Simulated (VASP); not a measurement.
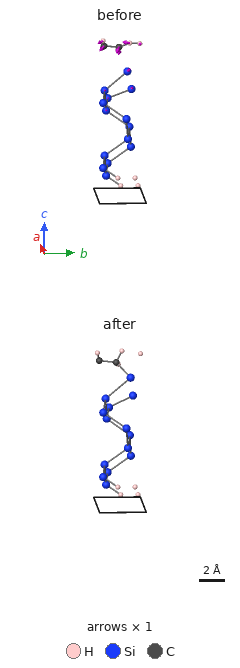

The structure of a slab of composition Si7H4C before (top) and after (bottom) a relaxation, at one scale. The purple arrows give the displacements, at their true length.

Style: ball-and-stick. Shown: the cell of the calculation, outlined in the plane, without the vacuum (origin shifted), from a free direction.

The run lets the atoms move in a fixed cell. 10 atoms are held fixed.

Theory: Kohn-Sham DFT of a periodic cell, PBE, VASP PAW PBE potentials, recommended in VASP.

Input
```
PREC = Normal ; ENCUT = 450
EDIFF = 1E-6 ; ISMEAR = 0
SIGMA = 0.05 ; LREAL = Auto
LASPH = T ; NELM = 80
ALGO = Normal ; ISIF = 2
LWAVE = F ; LCHARG = F
LDIPOL = T ; IDIPOL = 3
DIPOL = 0.5 0.5 0.502 ; GGA = PE
IBRION = 2 ; NSW = 90
EDIFFG = -0.03 ; KPAR = 4
NCORE = 2
```

Run as
```bash
cat potpaw_PBE.64/H/POTCAR potpaw_PBE.64/Si/POTCAR potpaw_PBE.64/C/POTCAR > POTCAR
mpirun -np 8 vasp_std > vasp.out
```

**Describe what moved and what it gained.**

The relaxation stopped without meeting its thresholds, so the last structure isn't shown to be converged. After 89 geometry steps the energy has fallen by 2.584 eV per cell of the calculation. Largest force component: 4.4 eV/Å at the start, 0.44 eV/Å at the end. The atom that moves furthest is an H atom (0.84 Å at 19° to the normal (−c side)). By element the largest moves are H 0.84 Å, C 0.67 Å, Si 0.36 Å. The lattice vectors keep their values. Near-neighbour distances that change, for instance: C–Si 2.899 → 1.941 Å, H–H 0.871 → 1.657 Å, C–Si 2.388 → 1.919 Å, Si–Si 2.536 → 2.777 Å. New near contacts form: C–Si (2.39 → 1.92 Å), C–Si (2.90 → 1.94 Å). Among the angles between lasting bonds that change: H–C–C 120.5° → 105.6°, H–C–C 120.5° → 111.8°, Si–Si–Si 119.1° → 112.5°. It ran on 8 threads of Intel(R) Xeon(R) Platinum 8488C (Sapphire Rapids), on a shared host.

Cost: the PBE relaxation behind this (24 atoms in its input) lasted 48 min of wall time on 8 MPI ranks of Intel Xeon Platinum 8488C (Sapphire Rapids). The machine was shared with other jobs.
